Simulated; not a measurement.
The structure in question:

```
Hf S
1.0
     3.65141    0.00000    0.00000
    -1.82571    3.16222    0.00000
     0.00000    0.00000    6.85734
Hf S
1 2
Direct
  0.00000 0.00000 0.00000
  0.66667 0.33333 0.78901
  0.33333 0.66667 0.21099
```

Q: Say what kind of structure these coordinates give.

A: The structure is one of HfS₂. Its lattice is primitive hexagonal, its space group P-3m1 (No. 164). Its structure type: cadmium iodide (CdI₂, 1T) type. One cell contains 1 Hf, 2 S, 3 atoms in all. Hf is surrounded by six S in an octahedral arrangement at 2.56 Å. The coordination shell of S holds three Hf in a trigonal pyramidal arrangement at 2.56 Å. Some metal-metal contacts may not be counted. The contacts within bonding distance build HfS2 layers parallel to (001).

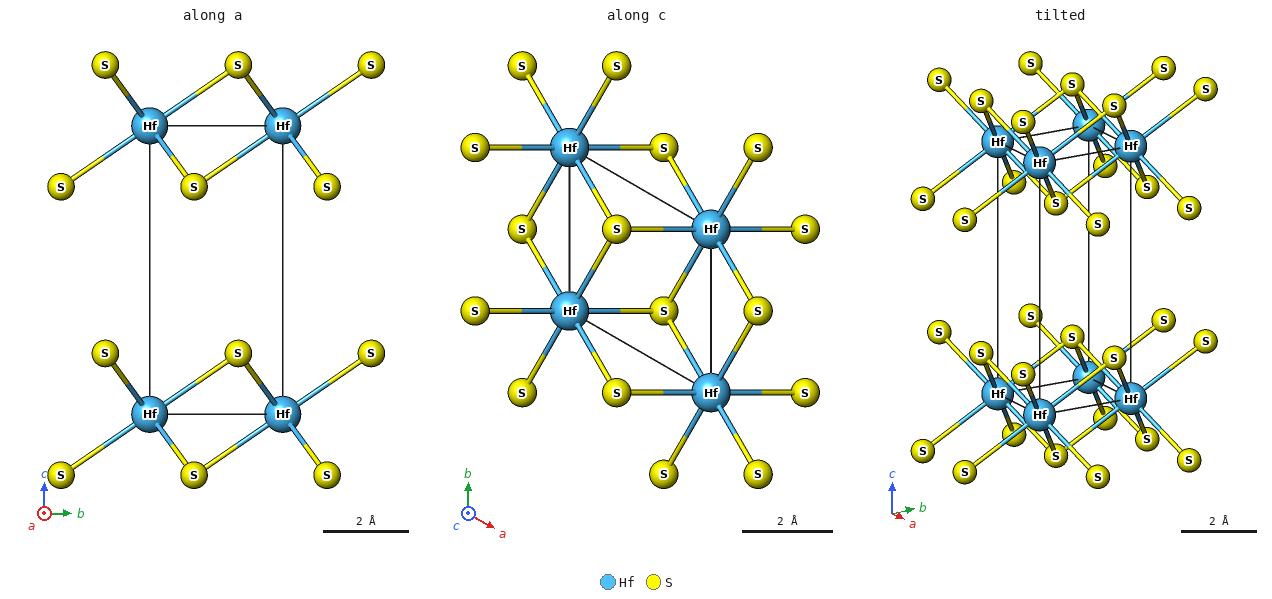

Structure drawing (ball-and-stick), viewed along the a axis, along the c axis and slightly off an axis. The wireframe shows the conventional unit cell. Some neighbours outside the box are added. Colours: hafnium blue, sulfur yellow.

The initial geometry was a structure based on an entry of the Materials Project. Earlier steps of the study, as a rule a relaxation of our own, may have changed the cell and positions, so they can lie some per cent off the listed ones. A calculation with the program used it as input.

A run of the PBE single point behind this (3 atoms in its input) took 14 s (wall time) on one thread of Intel Xeon Platinum 8488C (Sapphire Rapids), with a peak memory of 0.44 GiB. Command: `dft run input.yaml --threads 1 --pin off --max-ram 2560MiB --backend cpu --events-out ev --progress --plain --runs-dir out`. The host was shared with other jobs. The program was a development build.
